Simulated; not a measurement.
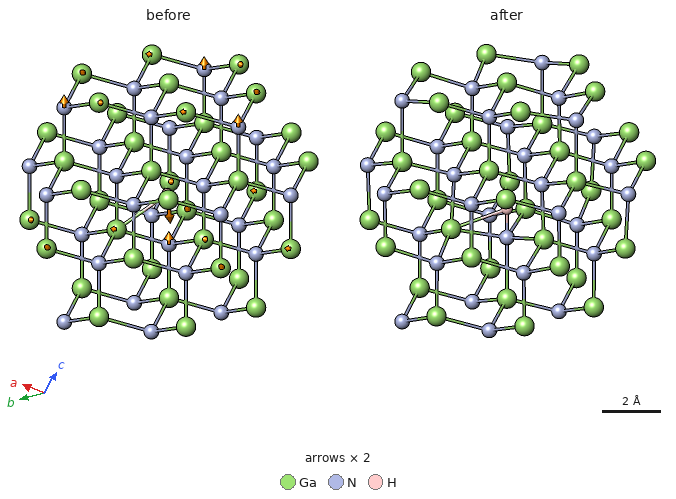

The structure of a defect cell of composition Ga₈HN₈ (cell charge +1) before (left) and after (right) a relaxation, at one scale. The orange arrows give the displacements, 2 times their true length.

The picture is a ball-and-stick view of the atoms within 5.8 Å of the atom that moves most (axes of the larger cell on standard axes (2 times the calculation's cell) (origin shifted)), seen from a free direction.

Case: H interstitial, charge +1, atoms relaxed.

The calculation used DFT PBE, scalar-relativistic, plane waves, PAW.

The input:
```yaml
crystal:
  lattice:
    - [4.5484769843, 0.0, 4.5484769843]
    - [0.0, -4.5484769843, 4.5484769843]
    - [4.5484769843, -4.5484769843, 0.0]
  atoms:
    - { symbol: Ga, position: [0.0, 0.5, 0.5] }
    - { symbol: Ga, position: [0.0, 0.0, 0.5] }
    - { symbol: Ga, position: [0.5, 0.5, 0.5] }
    - { symbol: Ga, position: [0.5, 0.0, 0.5] }
    - { symbol: Ga, position: [0.0, 0.5, 1.0] }
    - { symbol: Ga, position: [0.0, 0.0, 1.0] }
    - { symbol: Ga, position: [0.5, 0.5, 1.0] }
    - { symbol: Ga, position: [0.5, 0.0, 1.0] }
    - { symbol: "N", position: [0.125, 0.625, 0.125] }
    - { symbol: "N", position: [0.125, 0.125, 0.125] }
    - { symbol: "N", position: [0.625, 0.625, 0.125] }
    - { symbol: "N", position: [0.625, 0.125, 0.125] }
    - { symbol: "N", position: [0.125, 0.625, 0.625] }
    - { symbol: "N", position: [0.125, 0.125, 0.625] }
    - { symbol: "N", position: [0.625, 0.625, 0.625] }
    - { symbol: "N", position: [0.625, 0.125, 0.625] }
    - { symbol: H, position: [0.7510865066, 0.7319080257, 0.7427825528] }
total_charge: 1
basis:
  ecutwfc: 420
  xc_grid: 2
kpoints:
  mp_grid: { grid: [3, 3, 3], shift: [0.0, 0.0, 0.0] }
hamiltonian:
  xc: pbe
scf:
  occupations: { method: gaussian, width: 0.02 }
output:
  forces: true
  stress: false
  eigenvalues: true
  write_density: true
  write_potential: true
  elf: true
  volumetric_format: npy
relax:
  adjacent_minimum: "off"
  f_tol: 0.02
  max_steps: 60
```

Command:
```bash
dft run input.yaml --threads 4 --pin off --max-ram 10240MiB --backend cpu --events-out ev --progress --plain --runs-dir out
```

> Describe what moved and what it gained.

After 8 accepted moves (9 points after the start) the energy has fallen by 2.037 eV per cell of the calculation. The largest force component goes from 1.6 to 0.0026 eV/Å. 1 step only repeated the SCF at the same geometry. The atom that moves furthest is H17 (0.55 Å roughly along [−1 0 −3]). Largest moves by element: H 0.55 Å, N 0.25 Å, Ga 0.12 Å. The cell stays as it was. Near-neighbour distances that change, for instance: N15–H17 1.843 → 1.046 Å, Ga3–N15 1.970 → 2.248 Å, Ga1–H17 2.161 → 2.068 Å, Ga1–N15 1.970 → 2.023 Å. New near contacts form, among them: N15–H17 (1.84 → 1.05 Å). Among the angles between lasting bonds that change: N11–Ga7–N15 109.5° → 99.2°, Ga1–N15–Ga3 109.5° → 102.4°, Ga1–N14–Ga4 109.5° → 102.7°.

Limits of the set-up: the periodic images lie only 6.4 Å apart, so the values are limited by the cell's size; the cell is charged, on a uniform background, and energies carry no finite-size correction.

Cost: a run of the PBE relaxation behind this (17 atoms in its input) took 41 s (wall time) on 4 threads of Intel Xeon 6975P-C (Granite Rapids), with a peak memory of 0.78 GiB. The host was shared with other jobs. The program was a development build.
